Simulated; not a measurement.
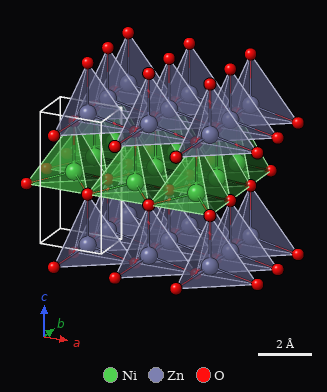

Solid ZnNiO2 (a generated structure, set up in P3m1) (coarse preliminary run), before the relaxation. The picture is a polyhedral view of the cell of the calculation, repeated 3 × 3 × 1 with one cell outlined, seen slightly off an axis.

Case: Mg → Ni on all its sites, cell and atoms relaxed.

Method: DFT PBE, scalar-relativistic, plane waves, PAW.

The input:
```yaml
crystal:
  lattice:
    - [3.2078456851, 0.0, 0.0]
    - [-1.6039228425, 2.7780758548, 0.0]
    - [0.0, 0.0, 5.0599598632]
  atoms:
    - { symbol: Ni, position: [0.3333333333, 0.6666666667, 0.4968292541], spin: 1.63 }
    - { symbol: Zn, position: [0.6666666667, 0.3333333333, 0.0037547932] }
    - { symbol: O, position: [0.3333333333, 0.6666666667, 0.8823851872] }
    - { symbol: O, position: [0.6666666667, 0.3333333333, 0.3890307655], spin: 0.31 }
basis:
  ecutwfc: 420
kpoints:
  mp_grid: { grid: [6, 6, 4] }
hamiltonian:
  xc: pbe
scf:
  occupations: { method: gaussian, width: 0.1 }
output:
  forces: true
  stress: true
  eigenvalues: true
  populations: true
magnetization:
  spin_polarized: true
relax:
  adjacent_minimum: "off"
  f_tol: 0.05
  max_steps: 60
  cell: { stress_tol: 0.5 }
```

Command:
```bash
dft run input.yaml --threads 1 --pin off --max-ram 2560MiB --backend cpu --events-out ev --progress --plain --runs-dir out
```

Q: Predict the outcome.

A: Ni1 moves most relative to the cell: 0.022 Å along +c. Largest moves by element: Ni 0.022 Å, O 0.011 Å, Zn 0.005 Å. The drawn cell changes as follows: a = b 3.208 → 3.241 Å (+1.0 %), c 5.060 → 5.243 Å (+3.6 %); the volume changes by +5.7 %. Among the contacts that change: Zn2–O4 1.949 → 2.019 Å, Ni1–O3 1.951 → 1.988 Å, Ni1–O4 1.931 → 1.962 Å, Zn2–O3 1.951 → 1.978 Å. The space group stays P3m1 (No. 156). Over 4 accepted moves (6 points after the start) the energy falls by 18.7 meV per atom. The largest force component goes from 0.27 to 0.0078 eV/Å. Pressure: 8.58 GPa at the start and 0.06 GPa at the end. At 2 points the geometry stayed and the basis and grid were re-selected for the new cell (energy shift of 3.4 meV per atom at most each time).

The end point in the same view:

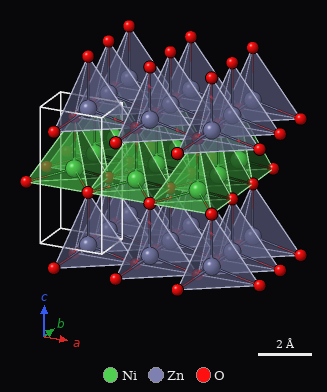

The PBE cell relaxation behind this (4 atoms in its input) needed 61 s on one thread of Intel Xeon Platinum 8259CL (Skylake/Cascade Lake), with a peak memory of 0.46 GiB. The host was shared, and the program was a development build.
